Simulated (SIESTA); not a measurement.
**CaNi2: 5 runs along one coordinate**

System: CaNi2 (Fd-3m, 6 atoms in the cell).
Method: Kohn-Sham DFT of a periodic cell, PBE, PseudoDojo 0.4 standard, converted to PSML, spin-polarised (SIESTA 5.4.2).

The 5 runs differ only in the geometry, by an even scaling of the cell at fixed fractional positions. The structure derives from a Materials Project entry.

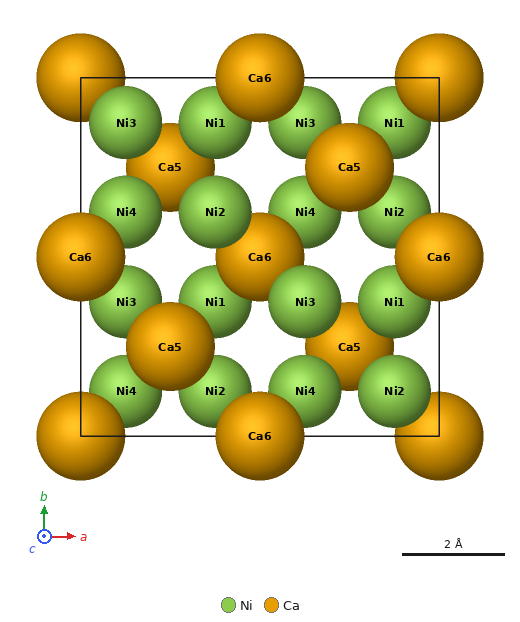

Figure 1. The structure of run 3 (spheres-only view of the cell 4 times as large as that of the calculation, set on its symmetry axes, along the c axis; atoms are numbered from 1 in the order of the input).

## Input of run 3
```
SystemName                      CaNi2
SystemLabel                     CaNi2
NumberOfSpecies                 2
NumberOfAtoms                   6
%block ChemicalSpeciesLabel
  1  28 Ni
  2  20 Ca
%endblock ChemicalSpeciesLabel

LatticeConstant                 1.0 Ang
%block LatticeVectors
     0.0000000000     3.5387536643     3.5387536643
     3.5387536643     0.0000000000     3.5387536643
     3.5387536643     3.5387536643     0.0000000000
%endblock LatticeVectors
AtomicCoordinatesFormat         Fractional
%block AtomicCoordinatesAndAtomicSpecies
     0.1250000000     0.1250000000     0.6250000000  1  Ni
     0.1250000000     0.6250000000     0.1250000000  1  Ni
     0.6250000000     0.1250000000     0.1250000000  1  Ni
     0.1250000000     0.1250000000     0.1250000000  1  Ni
     0.7500000000     0.7500000000     0.7500000000  2  Ca
     0.5000000000     0.5000000000     0.5000000000  2  Ca
%endblock AtomicCoordinatesAndAtomicSpecies

%block kgrid.MonkhorstPack
    5   0   0  0.0
    0   5   0  0.0
    0   0   5  0.0
%endblock kgrid.MonkhorstPack
XC.Functional                   GGA
XC.Authors                      PBE
PAO.BasisSize                   TZP
PAO.EnergyShift                 0.002 Ry
Mesh.Cutoff                     800 Ry
Spin                            polarized
%block DM.InitSpin
    1   1.000
    2   1.000
    3   1.000
    4   1.000
    5   0.000
    6   0.000
%endblock DM.InitSpin
OccupationFunction              FD
ElectronicTemperature           0.05 eV
MaxSCFIterations                200
SCF.MustConverge                false
SCF.Mixer.Method                Pulay
SCF.Mixer.Weight                0.1
SCF.Mixer.History               10
SCF.DM.Tolerance                5.0e-05
SCF.H.Tolerance                 1.0e-03 eV
WriteForces                     true
Charge.Mulliken                 end
%block PAO.Basis
  Ca 5
  n=3 0 1
    3.662
  n=4 0 3
    9.500 0.000 0.000
  n=3 1 1
    4.240
  n=4 1 1
    9.500
  n=3 2 1
    7.000
%endblock PAO.Basis
```

Command:
```bash
siesta CaNi2.fdf > CaNi2.out 2>&1
```

Lattice vectors (Å) and fractional positions of run 3:
```
   0.000000    3.538754    3.538754
   3.538754    0.000000    3.538754
   3.538754    3.538754    0.000000
Ni  0.125000  0.125000  0.625000
Ni  0.125000  0.625000  0.125000
Ni  0.625000  0.125000  0.125000
Ni  0.125000  0.125000  0.125000
Ca  0.750000  0.750000  0.750000
Ca  0.500000  0.500000  0.500000
```

Run 4 differs from it as follows:
```diff
-     0.0000000000     3.5387536643     3.5387536643
-     3.5387536643     0.0000000000     3.5387536643
-     3.5387536643     3.5387536643     0.0000000000
+     0.0000000000     3.5626648874     3.5626648874
+     3.5626648874     0.0000000000     3.5626648874
+     3.5626648874     3.5626648874     0.0000000000
```

## Results, with one run withheld

```tsv
run	volume per atom (Å³)	free energy per atom, from the lowest run given (meV)	pressure (GPa)
1	14.169	25.84	8.37
2	14.470	12.84	5.52
3	14.772	4.65	3.25
4	15.073	?	?
5	15.375	0.00	−0.62
```

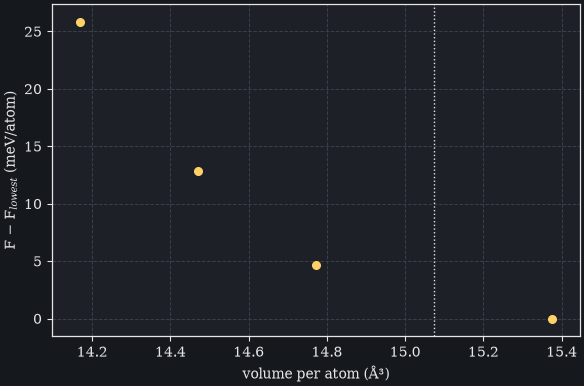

Figure 2. Free energy per atom of the runs given; the dotted line marks run 4.

Estimate the energy of run 4 from the others.

A quadratic polynomial in V^(−2/3) (the Birch–Murnaghan form), fitted to the 4 runs given, misses them by at most 0.08 meV per atom. With x = V^(−2/3) − 0.16675 Å⁻², it reads F = 6.5196 + 3231.3 x + 3.8542e+05 x² (meV per atom). At run 4 it gives 0.42 meV per atom, and the run itself gives 0.54. The slope of the fit gives a pressure −dF/dV of 1.19 GPa there, and the run prints 1.19 GPa. The fit has its minimum at 15.258 Å³ per atom, where V d²F/dV² gives 95.1 GPa: the bulk modulus at this level, since symmetry fixes the shape and the positions.

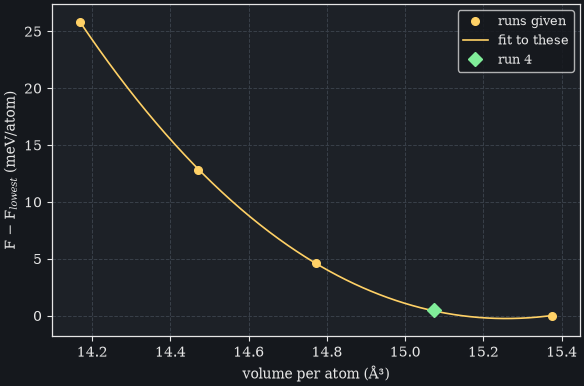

Figure 3. The fit and the withheld run.

## Some lines of the output (run 4)
```
[...]
outcell: Cell volume (Ang**3)        :     90.4388
stepf: Fermi-Dirac step function
siesta: Etot    =    -20340.708858
siesta: FreeEng =    -20340.780200
        iscf     Eharris(eV)        E_KS(eV)     FreeEng(eV)     dDmax    Ef(eV) dHmax(eV)
siesta: E_KS(eV) =           -20369.3567
siesta: E_KS - E_eggbox =    -20369.3567
siesta: Etot    =    -20369.356744
siesta: FreeEng =    -20369.395970
siesta:         Fermi =      -6.461303
siesta: Cell volume =         90.438826 Ang**3
    Orbital volume contribution        =           8.581178 eV
```

Notes on the run: initDM: WARNING: atom 5 has a closed-shell and cannot be polarized; initDM: WARNING: atom 6 has a closed-shell and cannot be polarized. Points of doubt noted for this run: mulliken charges of long orbitals. With a small basis of atomic orbitals these values can differ much from converged plane-wave results.

Time and hardware: 5 timed runs behind this (PBE single point; inputs of 6 atoms) took 7.7 to 11 min of wall time each (median 8.6 min), on one thread of Arm Neoverse V1. Launch command of the longest: `siesta < CaNi2.fdf > CaNi2.out 2>&1`. The hosts were shared with other jobs.
